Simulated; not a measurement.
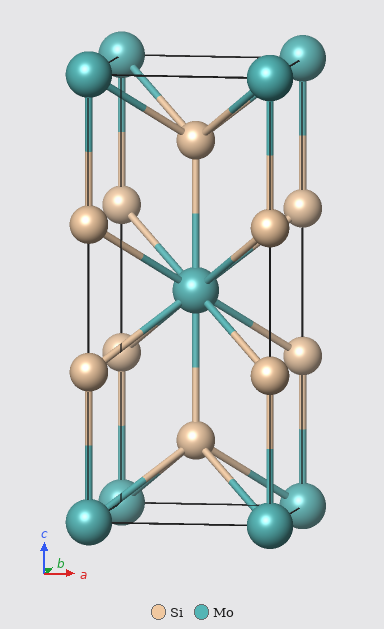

View slightly off an axis, drawn as a ball-and-stick model. The lines enclose the conventional unit cell; boundary atoms appear with their images.

> Determine the stoichiometry.

Si2Mo. The cell holds 4 Si, 2 Mo, counting shared atoms by their share.

> Which Bravais lattice does it have?

Body-centred tetragonal.

> What is the Hermann-Mauguin symbol of the space group?

I4/mmm (No. 139), with Si on 4e and Mo on 2a.

> To which atoms is each Mo bonded?

Ten Si. Not all metal-metal contacts are counted.

> What is the topology of the bonding, in broad terms?

The bonds build a three-dimensional framework.

Origin of the cell: a structure as deposited in the Crystallography Open Database. Relaxation method: unnamed code, DFT PBE, scalar-relativistic, plane waves, PAW.

Run time: the PBE cell relaxation behind this (3 atoms in its input) needed 8.5 s of wall time on 4 threads of Arm Neoverse V2, with a peak memory of 0.45 GiB. The host was shared, so the time is rough. The program was a development build.
